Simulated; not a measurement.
**Band-structure calculation, with input and output: ZnInGaO$_{4}$**

System: ZnInGaO$_{4}$ (7 atoms in the cell).
Method: DFT PBEsol, scalar-relativistic, plane waves, PAW, no spin polarisation.

The structure derives from a Materials Project entry.

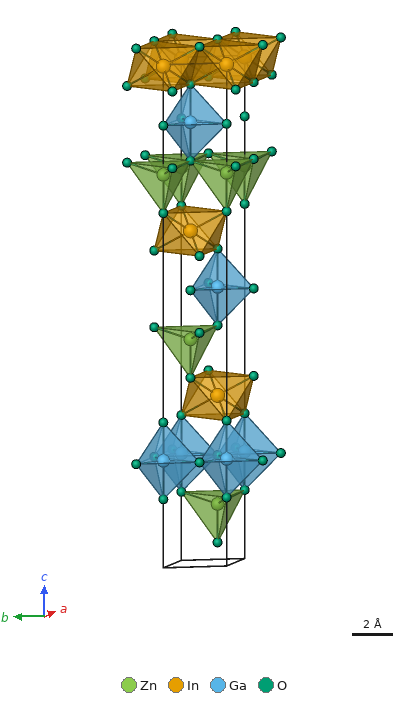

*The structure as given in the input (polyhedral view of the cell 3 times as large as that of the calculation, set on its symmetry axes, seen at an oblique angle; polyhedra are completed across the faces of the cell). An atom can appear more than once, as a periodic image.*

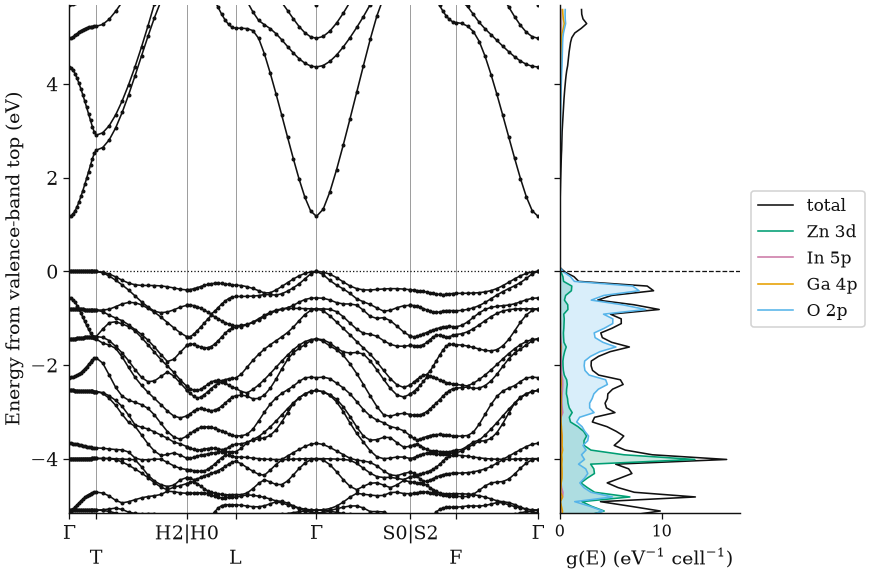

*Band structure along Γ–T–H2|H0–L–Γ–S0|S2–F–Γ and density of states (projected on Löwdin-orthogonalised atomic shells), with energies from the valence-band top.*

There is a gap of 1.17 eV on this path, direct, at Γ.

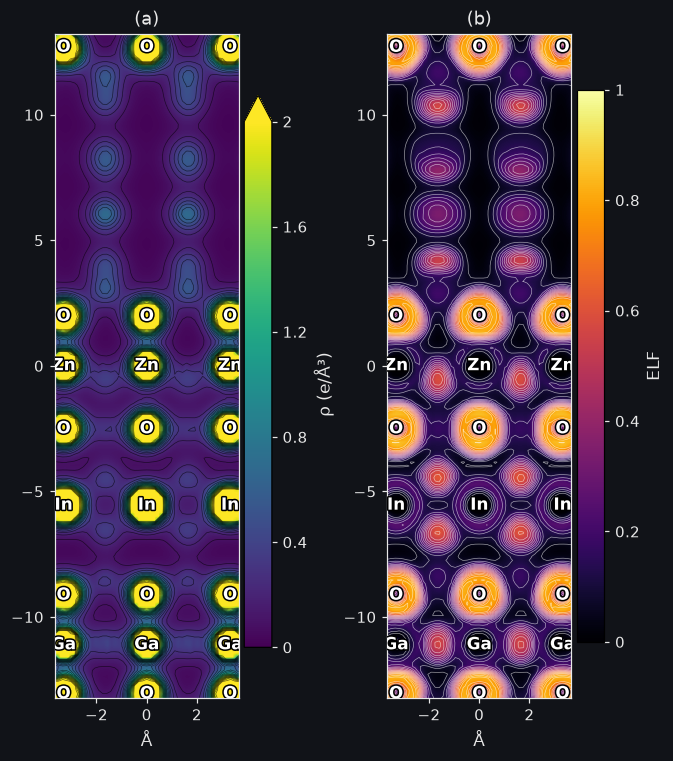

*(a) valence pseudo-density; (b) electron localisation function on the (010) plane of the conventional cell.*

Atoms in the plane: Zn, In, Ga and O. Zn–O (1.97 Å): the density is about 0.62 e/Å³ at the midpoint; the ELF is about 0.25 at the midpoint. Ga–O (1.95 Å): ρ at the midpoint is about 0.68 e/Å³; the ELF is about 0.35 at the midpoint. Away from the nuclei the density in this plane falls to 0.02 e/Å³ at its lowest. The plotted fields are those of the smooth pseudo-waves, so they aren't physical inside the PAW spheres.

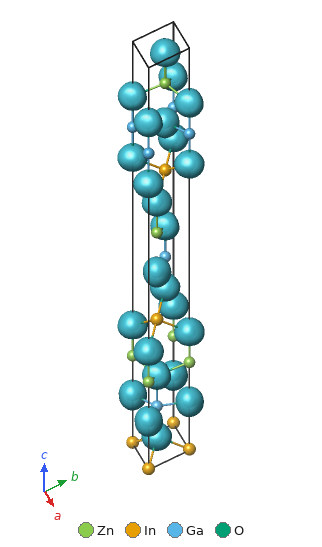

*Isosurface of the ELF at 0.7 (cyan), seen at an oblique angle. Only the valence region is drawn (cores and ρ < 0.01 e/Å³ removed). Sticks mark near contacts. The outline is the cell set on symmetry axes.*

Profiles from the grid: Ga–O (1.91 Å): the ELF is about 0.35 at the midpoint. Zn–O (1.97 Å): the ELF is about 0.25 at the midpoint.

The input and output of the run follow.

## Input
```yaml
crystal:
  lattice:
    - [1.6574560792, 0.9569327135, 8.5829495165]
    - [-1.6574560792, 0.9569327135, 8.5829495165]
    - [0.0, -1.913865427, 8.5829495165]
  atoms:
    - { symbol: Zn, position: [0.2186856062, 0.2186856062, 0.2186856062] }
    - { symbol: In, position: [0.0029372039, 0.0029372039, 0.0029372039] }
    - { symbol: Ga, position: [0.7871363314, 0.7871363314, 0.7871363314] }
    - { symbol: O, position: [0.2950896919, 0.2950896919, 0.2950896919] }
    - { symbol: O, position: [0.7112393127, 0.7112393127, 0.7112393127] }
    - { symbol: O, position: [0.1211766817, 0.1211766817, 0.1211766817] }
    - { symbol: O, position: [0.8637361722, 0.8637361722, 0.8637361722] }
basis:
  ecutwfc: 420
kpoints:
  mp_grid: { grid: [12, 12, 12] }
  band_path:
    path:
      - [[0.0, 0.0, 0.0], [-0.5, -0.5, -0.5], [-0.5, -0.17495369, -0.82504631]]
      - [[-0.17495369, 0.17495369, -0.5], [0.0, 0.0, -0.5], [0.0, 0.0, 0.0], [0.0, 0.33747684, -0.33747684]]
      - [[-0.33747684, 0.0, -0.66252316], [-0.5, 0.0, -0.5], [0.0, 0.0, 0.0]]
    npoints: 14
hamiltonian:
  xc: pbesol
scf:
  occupations: { method: gaussian, width: 0.02 }
  n_extra_bands: 17
output:
  forces: true
  stress: true
  eigenvalues: true
  populations: true
  dos: { projected: true, de: 0.02, nscf_kmesh: { grid: [18, 18, 18] } }
  bader: true
  write_density: true
  write_potential: true
  elf: true
  volumetric_format: npy
```

Run as:
```bash
dft run input.yaml --threads 2 --pin off --max-ram 5120MiB --backend cpu --events-out ev --progress --plain --runs-dir out
```

## Output
```
basis.fft_grid_basis auto: the FFT boxes are laid along the combinations [[1, -1, 0], [0, 1, 0], [0, -1, 1]] of the cell's own vectors, 3.315, 8.794 and 3.315 Å long. The dense box has 24×60×24 points. Along the cell's own vectors, as sized, it would have 60×60×60, 6.25 times as many. Of the 6 symmetry operations that the crystal satisfies within crystal.symmetry.tolerance (time reversal apart; of a slab, those that keep its plane) the dense box along the cell's own vectors carries 6, and the one as laid loses 4 of those. basis.fft_grid_basis: typed keeps the cell's own vectors: state it where this run's energies or levels are differenced outside the engine with another run's, or held beside a run that keeps those vectors. Those combinations have planes normal to reciprocal vector 3, as the cell's own vectors have. Each planar average written beside output.write_density, output.write_potential has a row for each plane of the box: 24. The volumetric files lie along those combinations, not along the cell's own vectors: a cube or XSF file states them, and fields.json those of NumPy files.
scf.n_extra_bands = 17 over 31 filled bands (N_el = 62.0): the run solves 48 bands
Engine: dft, aarch64-unknown-linux-gnu
Pseudopotentials: kind: paw
Pseudopotential: Zn, paw, valence charge 12, recommended cutoff 420 eV (normal), Zn.paw
Pseudopotential: In, paw, valence charge 13, recommended cutoff 420 eV (normal), In.paw
Pseudopotential: Ga, paw, valence charge 13, recommended cutoff 420 eV (normal), Ga.paw
Pseudopotential: O, paw, valence charge 6, recommended cutoff 420 eV (normal), O.paw
Functional definition: PBEsol
  exchange = pbesol_x
  correlation = pbesol_c
Crystal: 7 atoms, lattice volume = 81.679 Å³
Basis set: ecut = 420 eV, 1631 PW (Γ), FFT grids on a1−a2, a2, −a2+a3, exchange–correlation on 48×120×48 points (8 copies of the dense FFT grid, shifted against one another)
Bands: 48, of which v1, the nominal top of the filled ones, is band 31 counted from 1 (30 counted from 0)
Symmetry: 6 space group operations
Space group: R3m (ITA 160), of the structure as read, at distance tolerance 4.3e-5 Å
k-points: 189 of 1728 (time reversal used)
Non-local potential: Zn, projectors of the file, l = 0: 2, l = 1: 2, l = 2: 3, l = 3: 1
Non-local potential: In, projectors of the file, l = 0: 2, l = 1: 2, l = 2: 2, l = 3: 2
Non-local potential: Ga, projectors of the file, l = 0: 2, l = 1: 2, l = 2: 3, l = 3: 1
Non-local potential: O, projectors of the file, l = 0: 2, l = 1: 2, l = 2: 1
PAW form: soft (Blöchl's): semilocal exchange-correlation on the pseudo side does not see the compensation charge
PAW frozen core: Zn, regenerated for the run's functional, and the local potential with it (the file was generated under x = pbe(κ = 0.804, μ = 0.2195149727645171), c = pbe(β = 0.06672455060314922))
PAW frozen core: In, regenerated for the run's functional, and the local potential with it (the file was generated under x = pbe(κ = 0.804, μ = 0.2195149727645171), c = pbe(β = 0.06672455060314922))
PAW frozen core: Ga, regenerated for the run's functional, and the local potential with it (the file was generated under x = pbe(κ = 0.804, μ = 0.2195149727645171), c = pbe(β = 0.06672455060314922))
PAW frozen core: O, regenerated for the run's functional, and the local potential with it (the file was generated under x = pbe(κ = 0.804, μ = 0.2195149727645171), c = pbe(β = 0.06672455060314922))
PAW one-centre angular grid: Zn, 590 points (default); XC on 64 Gauss nodes
PAW one-centre angular grid: In, 590 points (default); XC on 64 Gauss nodes
PAW one-centre angular grid: Ga, 590 points (default); XC on 64 Gauss nodes
PAW one-centre angular grid: O, 110 points (default); XC on 64 Gauss nodes
Initial density: superposition of atomic densities (neutral atoms: chi_scale 0, normalization atom), corrected by the library's trained network
Initial wavefunctions: pseudopotential atomic-orbital guess
Functional: x = pbesol(κ = 0.804, μ = 0.12345679012345678), c = pbesol(β = 0.046)
SCF iter   1: F=—  HF=-14794.628761 eV  |F-HF|=—  |Δ(HF+E_count)|=         —  Δρ=1.65e-2  dr2=1.83e-1  ethr=1.77e-3  ⟨swp⟩=6.0  Hψ=38121  notcnv=0  defer=458
preconditioner: auto → Resta (q_TF=auto, 2.606 Å⁻¹)  ε∞=3.8  [insulator: Δε(μ)=1.108 eV  Ē_g=19.345 eV  σ=0.020 eV  W_gap=1.00  n_scr=30 (ndim 8)  ℏωp=32.4 eV  f_vac=0.042  D(μ)=0.00/eV (n_scr^D=0)  ε∞_Penn≈3.8]
SCF iter   2: F=—  HF=-14794.578630 eV  |F-HF|=—  |Δ(HF+E_count)|=   5.01e-2  Δρ=2.93e-3  dr2=4.03e-3  ethr=2.95e-4  ⟨swp⟩=2.3  Hψ=14181  notcnv=0  defer=2170
SCF iter   3: F=—  HF=-14794.577930 eV  |F-HF|=—  |Δ(HF+E_count)|=   7.00e-4  Δρ=1.23e-3  dr2=1.09e-3  ethr=6.49e-6  ⟨swp⟩=2.0  Hψ=12033  notcnv=0  defer=2170
SCF iter   4: F=—  HF=-14794.577913 eV  |F-HF|=—  |Δ(HF+E_count)|=   1.71e-5  Δρ=6.94e-4  dr2=3.16e-4  ethr=1.76e-6  ⟨swp⟩=2.0  Hψ=11861  notcnv=0  defer=2170
SCF iter   5: F=—  HF=-14794.577849 eV  |F-HF|=—  |Δ(HF+E_count)|=   6.39e-5  Δρ=1.50e-4  dr2=2.16e-5  ethr=5.10e-7  ⟨swp⟩=2.0  Hψ=12205  notcnv=0  defer=2170
SCF iter   6: F=—  HF=-14794.577847 eV  |F-HF|=—  |Δ(HF+E_count)|=   2.09e-6  Δρ=6.21e-5  dr2=3.21e-6  ethr=3.48e-8  ⟨swp⟩=2.2  Hψ=11439  notcnv=0  defer=2170
SCF iter   7: F=—  HF=-14794.577849 eV  |F-HF|=—  |Δ(HF+E_count)|=   1.55e-6  Δρ=3.82e-5  dr2=9.18e-7  ethr=5.17e-9  ⟨swp⟩=2.0  Hψ=12092  notcnv=0  defer=2170
SCF iter   8: F=-14794.577849 eV  HF=-14794.577849 eV  |F-HF|=2.43e-8  |Δ(HF+E_count)|=   1.77e-7  Δρ=7.26e-6  dr2=3.84e-8  ethr=1.61e-10  ⟨swp⟩=12.7  Hψ=71516  notcnv=0
SCF 1 converged in 8 iterations: F = -14794.577849 eV  dr2 = 3.84e-8
  greatest PAW one-centre occupation: 0.998 electrons in one spin orbital (limit 2), on the Ga atom at site 2 (counted from 0), in its partial waves of l = 2
NSCF: frozen V_eff on 101 k-points
NSCF: frozen V_eff on 580 k-points
SCF converged after 8 iterations
Free energy (F): -14794.577849 eV
Harris-Foulkes:  -14794.577849 eV  (|F-HF|=2.43e-8)
Internal energy: -14794.577849 eV  (E = F + TS)
E sigma→0 (E₀):  -14794.577849 eV
Fermi energy:    8.907259 eV
--- Per-component energies (eV) ---
  E_band       = 15.265946
  E_kinetic    = 1192.312083
  E_local      = -5825.958214  (includes V_loc(G=0)·N_el)
  E_nonlocal   = 1621.298823
  E_hartree    = 2446.372316
  E_xc         = -704.867758
  E_vxc        = -579.936315  (∫ρ·V_xc dr)
  E_paw        = -8453.677797  (= ΣΔE_a)
  E_vpaw       = -1285.207274  (= ΣTr[D̂ρ^β])
  E_aug_tail   = 0.009067  (compensation charges beyond the density's cutoff)
  E_ewald      = -5072.103756
  E_core_change = 2.037387  (= ΣΔE_core)
  E_smearing   = -0.000000  (= −TS)
  E_closure    = -0.000000  (closes the sum)
  Σ components = -14794.577849   (vs F -14794.577849, Δ=0.00e0)
--- Forces (eV/Å), atoms counted from 1 ---
  atom   1  Zn     0.00000000    -0.00000000    -0.00100503
  atom   2  In     0.00000000     0.00000000     0.00121037
  atom   3  Ga     0.00000000     0.00000000     0.00071368
  atom   4  O      0.00000000    -0.00000000    -0.00071190
  atom   5  O     -0.00000000     0.00000000     0.00014048
  atom   6  O      0.00000000     0.00000000    -0.00052137
  atom   7  O      0.00000000    -0.00000000     0.00018651
  max |Σ_I F_I| component: 1.27e-5 eV/Å
--- Stress (GPa, compression-positive) ---
       -0.001257       0.000000       0.000000
        0.000000      -0.001257      -0.000000
        0.000000      -0.000000       0.018017
  P = ⅓ Tr σ = 0.0052 GPa (0.052 kbar)
--- Band table (eV; the first three rows and the last of 189) ---
  k-point 0: bands = ["-10.4231", "-9.4777", "-8.8658", "-8.3948", "-5.1275", "-5.1275", "-4.6964", "-4.6964", "-4.3919", "-4.3594", "-4.3594", "-4.0519", "-3.9664", "-3.9664", "3.1599", "3.1665", "3.2271", "3.2271", "4.3248", "4.3248", "4.6518", "5.7803", "5.7803", "6.0536", "6.8811", "6.8811", "7.5204", "7.5204", "7.7547", "8.3205", "8.3205", "9.4935", "12.6818", "13.2944", "14.0109", "18.4564", "18.4564", "18.8470", "20.5155", "20.5155", "20.8381", "21.6370", "21.6370", "23.2025", "24.7441", "24.7899", "24.7899", "25.1869"]
  k-point 1: bands = ["-10.3771", "-9.4376", "-8.8476", "-8.4289", "-5.1154", "-5.1113", "-4.7043", "-4.6972", "-4.4333", "-4.3357", "-4.2700", "-4.0423", "-3.9693", "-3.9465", "3.1007", "3.2040", "3.2259", "3.2538", "4.1966", "4.3208", "4.5647", "5.6803", "5.6833", "6.0303", "6.7280", "6.7989", "7.3587", "7.5267", "7.7040", "8.1225", "8.2622", "10.0220", "12.7906", "13.4514", "14.2822", "18.0742", "18.6485", "18.7434", "20.0219", "20.6303", "20.6973", "21.4702", "21.7245", "23.2855", "23.6134", "24.7743", "25.1530", "26.4650"]
  k-point 2: bands = ["-10.2486", "-9.3278", "-8.8017", "-8.5127", "-5.0749", "-5.0666", "-4.7248", "-4.6996", "-4.4377", "-4.2751", "-4.1771", "-4.0412", "-3.9714", "-3.8274", "2.8771", "3.1589", "3.3266", "3.3575", "3.8872", "4.3118", "4.4060", "5.3750", "5.4340", "5.8190", "6.4961", "6.5753", "7.0506", "7.5316", "7.5588", "7.9218", "8.1064", "11.0285", "13.0710", "13.8270", "14.9562", "17.4021", "18.2093", "19.1779", "19.5055", "19.9848", "20.9251", "21.2542", "21.9290", "22.3424", "23.5129", "24.7522", "25.1920", "26.4231"]
  k-point 188: bands = ["-10.3995", "-9.5601", "-8.8127", "-8.3777", "-5.1275", "-5.1275", "-4.6964", "-4.6964", "-4.4500", "-4.3594", "-4.3594", "-4.0063", "-3.9664", "-3.9664", "2.8238", "3.2274", "3.2274", "3.6101", "4.3280", "4.3280", "4.5531", "5.7573", "5.7573", "6.4757", "6.8762", "6.9307", "6.9307", "7.4933", "7.4933", "8.3178", "8.3178", "10.9062", "11.2259", "13.5504", "14.3097", "18.4670", "18.4670", "18.5970", "20.3519", "20.3519", "20.6388", "21.8870", "21.8870", "24.1768", "24.7084", "24.8720", "24.8720", "25.5395"]
--- Löwdin populations: 7 sites ---
  site symbol       q [e]
     0     Zn     10.5250
     1     In     11.8844
     2     Ga     12.0706
     3      O      6.8353
     4      O      6.6926
     5      O      6.6605
     6      O      7.0332
  spilling = 0.004812 (of n_electrons = 62.000000)
--- Bader charges: 7 sites ---
  site symbol  charge [e]  shift [e]
     0     Zn      1.2358     0.0114
     1     In      1.8294     0.0008
     2     Ga      1.8640     0.0127
     3      O     -1.2121     0.0036
     4      O     -1.2266     0.0026
     5      O     -1.2689     0.0080
     6      O     -1.2216     0.0107
  estimated error of the sums over rays = 5.6e-4 e
```

## File populations.tsv
```
# site	symbol	l	j	q
# orbitals = lowdin
# n_electrons = 62.000000
# spilling = 0.004812
0	Zn	0_4S	-	0.550552
0	Zn	2_3D	-	9.974433
1	In	0_5S	-	0.702921
1	In	1_5P	-	1.191215
1	In	2_4D	-	9.990259
2	Ga	0_4S	-	0.765219
2	Ga	1_4P	-	1.318649
2	Ga	2_3D	-	9.986779
3	O	0_2S	-	1.748607
3	O	1_2P	-	5.086648
4	O	0_2S	-	1.704363
4	O	1_2P	-	4.988274
5	O	0_2S	-	1.656672
5	O	1_2P	-	5.003844
6	O	0_2S	-	1.794906
6	O	1_2P	-	5.238343
```

## Results in brief

```csv
quantity,value
outcome,converged
space group (tolerance 0.01 Å),R3m (160)
electrons treated,62
free energy,−14794.5778 eV
Fermi energy,8.907 eV
gap on the k-point mesh,1.17 eV
gap on the band path,1.17 eV
pressure,0.01 GPa
largest force (length of the vector),0.001 eV/Å
hardware,"2 threads of Arm Neoverse V1, 24 GiB of memory available, shared host"
wall time,4 min (CPU time 7.9 min)
peak memory,1.4 GiB
```
